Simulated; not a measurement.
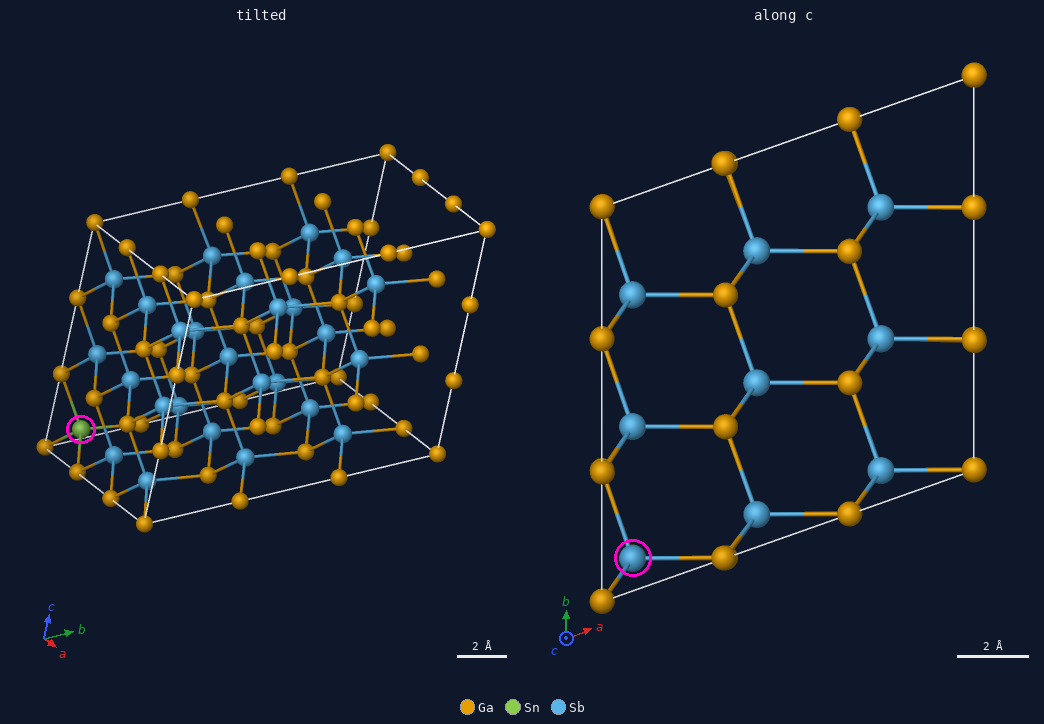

Shown here is a ball-and-stick view of the crystal, taken slightly off an axis and along the c axis. Thin lines show the simulation cell, with boundary atoms drawn in all their periodic places.

Cell constants: a = 12.98 Å, b = 12.98 Å, c = 12.98 Å, α = 60.00°, β = 60.00°, γ = 60.00°.

The composition is Ga27SnSb26.

Q: What kind of lattice is this?

A: Face-centred cubic.

Q: Describe the circled atom and its bonds.

A: It is the only tin atom in the cell, bonded to four Ga in a tetrahedral arrangement at about 2.6 Å.

Q: What is the coordination of Sb?

A: Four Ga in a tetrahedral arrangement at about 2.6 Å.

Q: How far does the bonding extend?

A: The bonds build a three-dimensional framework.

It goes back to a structure as deposited in the Crystallography Open Database, repeated into a supercell with a point defect put in. The atoms were relaxed in a fixed cell with the program, DFT, PBE, plane-wave PAW, scalar-relativistic.

The run behind this (54 atoms in its input) needed 4.1 min of wall time on 4 threads of Arm Neoverse V2, with a peak memory of 4.8 GiB. The host was shared with other jobs. The program was a development build.
